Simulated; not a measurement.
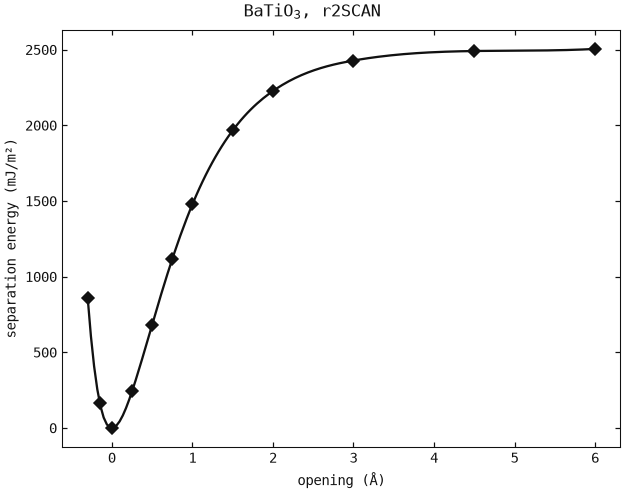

How it was computed, with an electronic-structure code: rigid opening of a crystal across a plane by lengthening cell vector c along the normal, one cut a cell, unrelaxed, by plane-wave density functional theory with PAW datasets, free energies less that of the undisturbed cell; scalar-relativistic. Level: r2SCAN+U, no spin polarisation.

- wave cutoff: 500 eV
- k mesh: 6×6×2
- occupations: Gaussian
- smearing width: 0.05 eV
- k shift: (0, 0, 0) (mesh steps)
- start: relaxed
- height of the cut: 0 (fraction of cell vector c)

The given structure:
```
CELL_PARAMETERS angstrom
0.00000 -4.00361 0.00000
0.00000 0.00000 -4.00361
12.01083 0.00000 0.00000
ATOMIC_POSITIONS crystal
Ba 0.50000 0.50000 0.08332
Ba 0.50000 0.50000 0.41665
Ba 0.50000 0.50000 0.74998
Ti 0.00000 0.00000 0.24998
Ti 0.00000 0.00000 0.58332
Ti 0.00000 0.00000 0.91665
O 0.00000 0.00000 0.08332
O 0.00000 0.00000 0.41665
O 0.00000 0.00000 0.74998
O 0.50000 0.00000 0.91665
O 0.50000 0.00000 0.24998
O 0.50000 0.00000 0.58332
O 0.00000 0.50000 0.91665
O 0.00000 0.50000 0.24998
O 0.00000 0.50000 0.58332
```

Separation energy against opening for BaTiO₃, space group Pm-3m (No. 221).

The energy levels off at about 2510 mJ/m², the work of separating the two rigid halves, or 1250 mJ/m² for each new face on average. The energy rises on both sides of the starting structure, which is therefore the lowest of these points. The separation energy is 858.0 mJ/m² at opening −0.30 Å and 2505.1 mJ/m² at 6.00 Å; the lowest computed point is at opening 0.00 Å (0.0 mJ/m²). The greatest sampled traction is 18.2 GPa. The opening at greatest traction is 0.5 Å.

Run times: 12 of the runs behind this (r2SCAN+U single point; inputs of 15 atoms) took 25 to 68 s of wall time each (median 38 s), on 2 threads of Arm Neoverse V2. Launch command: `dft run input.yaml --threads 2 --pin off --max-ram 5120MiB --backend cpu --events-out ev --progress --plain --runs-dir out`. The hosts were shared with other jobs. The program was a development build.
